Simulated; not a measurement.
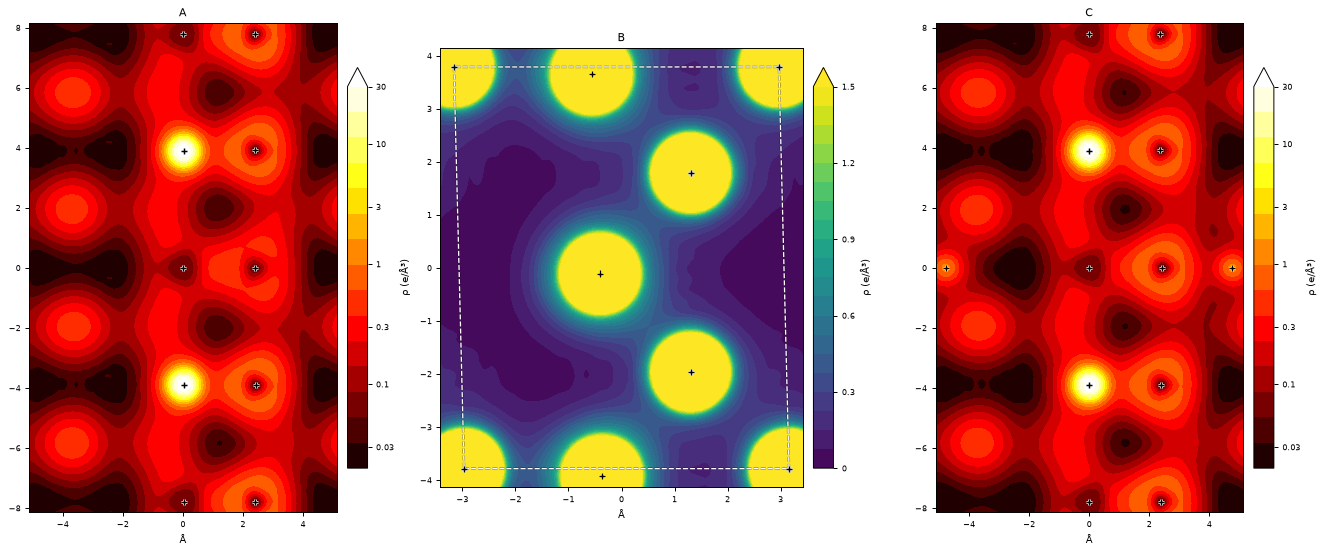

The valence electron density of 3 systems, each on a plane through atoms (crosses mark nuclei in the plane).

Method: DFT PBE, scalar-relativistic, plane waves, PAW.

System 1: Al₈Ga₈SiP₁₅ (cell charge −1, with a compensating background) (cell with a defect), the (101) plane of the calculation cell. 

System 2: Al₈Ga₈P₁₆H (cell charge +1, with a compensating background) (cell with a defect), the (011) plane of the calculation cell. 

```xyz
33
Lattice="-7.7922 0.0000 -5.5020 7.7922 0.0000 -5.5020 0.0000 -7.7922 5.5020" Properties=species:S:1:pos:R:3 pbc="T T T"
Al    5.8441   -1.9480   -2.7510
Al    5.8416   -5.8441   -2.7513
Al    1.9480   -1.9455   -2.7507
Al   -5.8441   -1.9505   -2.7507
Al    1.9480   -5.8441    2.7221
Al    1.9480   -5.8441   -2.7221
Al   -1.9480   -1.9480   -2.7510
Al   -1.9455   -5.8441   -2.7513
Ga   -3.8595   -3.8595    0.0000
Ga   -3.8595   -0.0365   -5.5020
Ga   -0.0365   -3.8595   -5.5020
Ga    0.0035   -3.8996    0.0000
Ga    0.0035   -7.7886    0.0000
Ga   -0.0365   -0.0365    0.0000
Ga    3.8926   -3.8996    0.0000
Ga    3.8926   -7.7886    0.0000
P    -0.0009   -1.9663   -9.6131
P    -0.0115   -5.8441    1.3763
P     3.8969   -1.9298   -4.1111
P    -3.8952   -1.9663   -4.1111
P    -3.8846   -5.8441   -4.1257
P    -3.9382   -5.8441    1.3433
P    -0.0009   -1.9298   -4.1111
P     0.0421   -5.8441   -4.1587
P     5.8259   -3.8952   -1.3909
P    -1.9663   -0.0009   -1.3909
P     1.9480   -3.8846   -1.3763
P     1.9480   -3.9381   -6.8453
P    -5.8441   -7.7502   -1.3432
P     1.9480   -0.0115   -6.8783
P    -1.9298   -3.8952   -1.3909
P    -1.9298   -0.0009   -6.8929
H    -5.8441   -5.8441    0.0000
```

System 3: Ni₃Te₂, the (010) plane of the conventional cell. Space group P2₁/m; a cell that goes back to a database of computed crystals (as listed there, or changed since), not necessarily the ambient phase; started from the database_11 prototype, which need not be the ambient phase; computed without spin polarisation.

```cif
data_structure
_symmetry_space_group_name_H-M 'P 1'
_symmetry_Int_Tables_number 1
_cell_length_a 6.1264
_cell_length_b 3.8186
_cell_length_c 7.5757
_cell_angle_alpha 90.000
_cell_angle_beta 91.447
_cell_angle_gamma 90.000
_cell_volume 177.17
loop_
_atom_site_label
_atom_site_type_symbol
_atom_site_fract_x
_atom_site_fract_y
_atom_site_fract_z
_atom_site_occupancy
Ni1 Ni 0.28842 0.75000 0.63473 1
Ni2 Ni 0.71158 0.25000 0.36527 1
Ni3 Ni 0.00896 0.75000 0.37153 1
Ni4 Ni 0.99104 0.25000 0.62847 1
Ni5 Ni 0.99275 0.75000 0.87592 1
Ni6 Ni 0.00725 0.25000 0.12408 1
Te1 Te 0.72284 0.75000 0.12054 1
Te2 Te 0.27716 0.25000 0.87946 1
Te3 Te 0.71253 0.75000 0.61684 1
Te4 Te 0.28747 0.25000 0.38316 1
```

Question: Match each panel to its system.

Answer: Panel A is system 1, Al₈Ga₈SiP₁₅: the plane holds Al, Ga, Si and P. Al–P (2.38 Å): ρ at the midpoint is about 0.52 e/Å³. Panel B is system 3, Ni₃Te₂: the plane holds Ni and Te. Ni–Te (2.51 Å): ρ at the midpoint is about 0.47 e/Å³. Panel C is system 2, Al₈Ga₈P₁₆H: the plane holds Al, Ga, P and H. P–H (2.33 Å): ρ at the midpoint is about 0.28 e/Å³.

Wall-clock times: PBE relaxation (2 runs, 32 to 33 atoms), 37 to 40 s each on 4 threads of Arm Neoverse V2; PBE cell relaxation (10 atoms), 4.7 min on 4 threads of Arm Neoverse V1. Launch command of the longest: `dft run input.yaml --threads 4 --pin off --max-ram 10240MiB --backend cpu --events-out ev --progress --plain --runs-dir out`. Each time covers all that its run computed. The hosts were shared with other jobs. The program was a development build.
